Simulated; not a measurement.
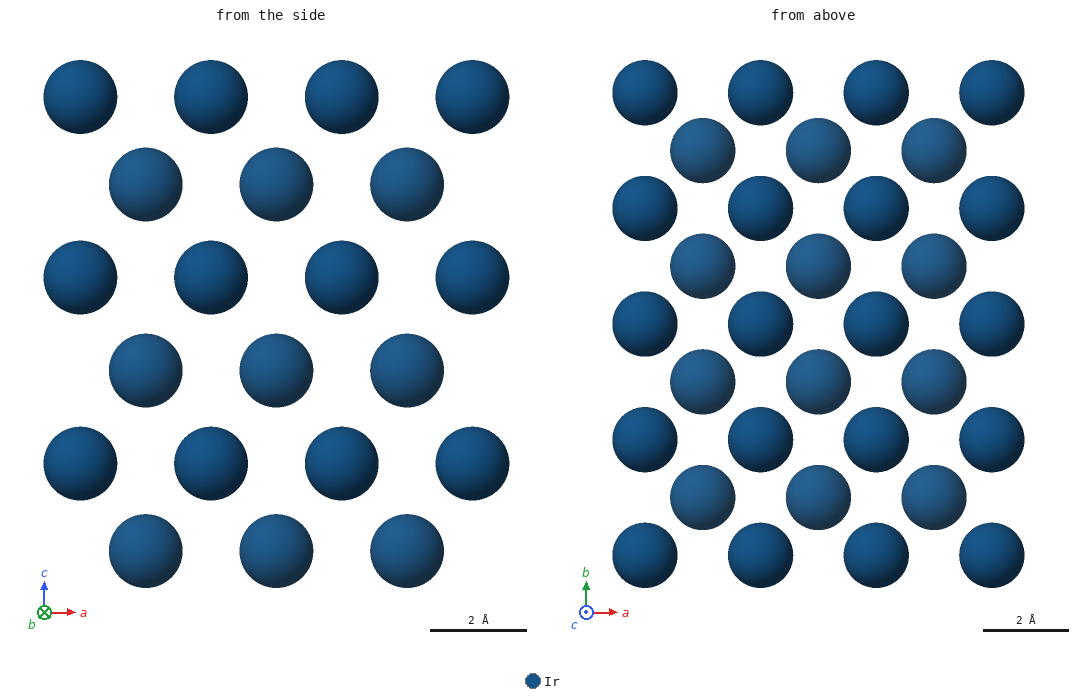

A spheres-only picture of a periodic slab, seen from the side and from above. The surface normal points up in side views; the vacuum is left out. 3×4 cells are drawn in the plane, with atoms at the edges repeated.

The cell holds 6 Ir. The slab was cut from bulk Ir (Fm-3m).

What is its extent along the surface normal?

Answer. About 10 Å from the lowest to the highest atom.

State the number of planes and their content from above.

Answer. Six planes: Ir / Ir / Ir / Ir / Ir / Ir.

Which crystal face is exposed?

Answer. (1 0 0).

Setup: DFT PBE, scalar-relativistic, plane waves, PAW; plane waves up to 420 eV, k-grid 13×13×1, Gaussian smearing of 0.1 eV, no spin polarisation.

Give the work function of each face.

Answer. 5.55 eV on both faces.

Starting structure: a structure based on an entry of the Crystallography Open Database, from which, or from its relaxed cell, a slab was cut. The atoms were relaxed in a fixed cell with the program, DFT PBE, scalar-relativistic, plane waves, PAW.

Run time: the PBE relaxation behind this (6 atoms in its input) took 2.2 min (wall time) on one thread of Arm Neoverse V2, with a peak memory of 0.52 GiB. The host was shared with other jobs. The program was a development build.
